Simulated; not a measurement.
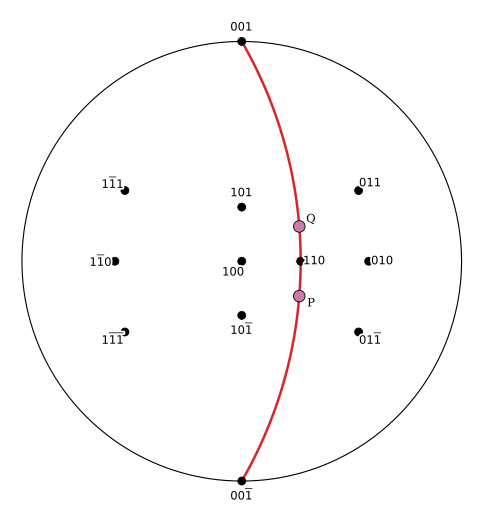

Stereographic projection of plane normals (upper hemisphere) centred on (1 0 0). Crystal: In, the input geometry of an electronic-structure calculation (not necessarily at equilibrium). All values are computed from the atomic coordinates in the standard setting (tolerance 0.002 Å).

a = 3.335 Å, b = 3.335 Å, c = 5.509 Å, α = 90.00°, β = 90.00°, γ = 120.00°.

### Index the poles marked P, Q.

P is (1 1 −1), in four indices (1 1 −2 −1), 34.0° from the centre; Q is (1 1 1), in four indices (1 1 −2 1), 34.0° from the centre.

### Which zone does the coloured great circle trace?

The zone [1 −1 0]: its poles satisfy h − k = 0.

### What is the angle between the normals of (0 1 0) and (1 −1 1), and what are their d_hkl = 1/|g|?

116.3°; d = 2.889 Å and 2.558 Å.

Time and hardware: the PBE+D3(BJ) single point behind this (2 atoms in its input) took 23 s of wall time on one thread (processor not recorded). The program was a development build.
